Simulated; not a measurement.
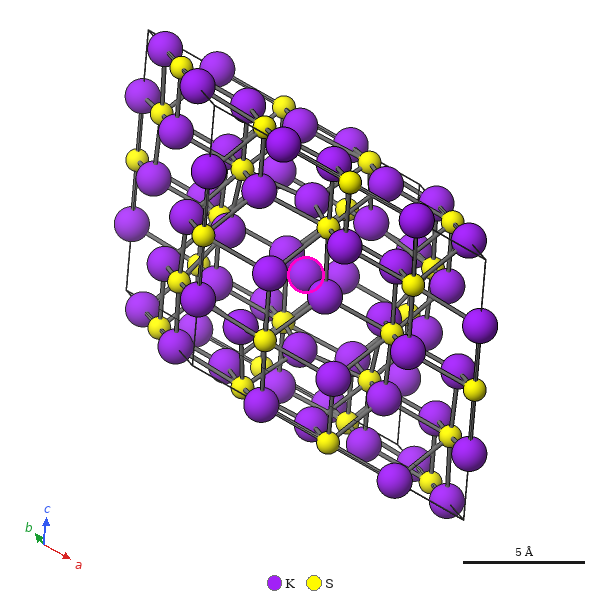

We look at a ball-and-stick model of the crystal slightly off an axis. The outline marks the supercell. The host is K₂S, in a cell of 48 sites, and the cell carries a charge of -1. A ring marks the defect's site.

### What imperfection does the supercell contain?

Potassium on a sulfur site (an antisite). It has no bonds drawn to it.

The atoms were relaxed in the host's cell with the program, DFT PBE, scalar-relativistic, plane waves, PAW.

Run time: the PBE relaxation behind this (48 atoms in its input) took 28 s (wall time) on 4 threads (processor not recorded). The program was a development build.
